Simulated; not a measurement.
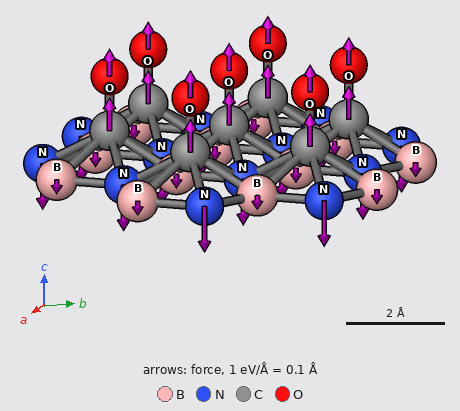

Starting geometry of a slab of composition B$_{4}$CN$_{4}$O (cut from the P6_3/mmc phase) with the computed forces as purple arrows. The picture is a ball-and-stick view of the atoms within 4.2 Å of the atom that moves most (axes of the 3 × 3 repeat of the cell, outlined in the plane, without the vacuum), seen slightly off an axis.

Case: CO put at a hollow B-N site. The slab is the (0 0 1) face of BN with CO on it. 4 atoms are held fixed.

Level of theory: DFT PBE+D3(BJ), scalar-relativistic, plane waves, PAW. Set-up: plane-wave cutoff 420 eV; k-point mesh 12 × 12 × 1; occupations gaussian; smearing width 0.05 eV; no spin polarisation; dipole correction; atoms relaxed in a fixed cell; force threshold 0.03 eV/Å; at most 70 steps.

**What follows when this structure is relaxed?**

It isn't relaxed: the largest force vector, on an N atom, is 9.91 eV/Å. The final displacements follow the starting forces only in part (cosine between the two patterns 0.66). The largest moves, 2.37 Å, are those of C and O atoms. Largest moves by element: C 2.37 Å, O 2.35 Å, B 0.02 Å, N 0.02 Å. The cell doesn't change. Near-neighbour distances that change, for instance: C–N 1.654 → 3.466 Å, B–C 1.654 → 3.463 Å, C–O 1.150 → 1.134 Å. Near contacts open, among them: B–C (1.65 → 3.46 Å), C–N (1.65 → 3.47 Å). After 16 geometry steps the energy has fallen by 10.694 eV per cell of the calculation. The largest force component goes from 9.9 to 0.023 eV/Å.

Limits of the set-up: the periodic images lie only 2.5 Å apart, so the values are limited by the cell's size.

The PBE+D3(BJ) relaxation behind this (10 atoms in its input) took 91 s (wall time) on 2 threads of Arm Neoverse V2, with a peak memory of 0.43 GiB. Command: `dft run input.yaml --threads 2 --pin off --max-ram 5120MiB --backend cpu --events-out ev --progress --plain --runs-dir out`. The host was shared, and the program was a development build.
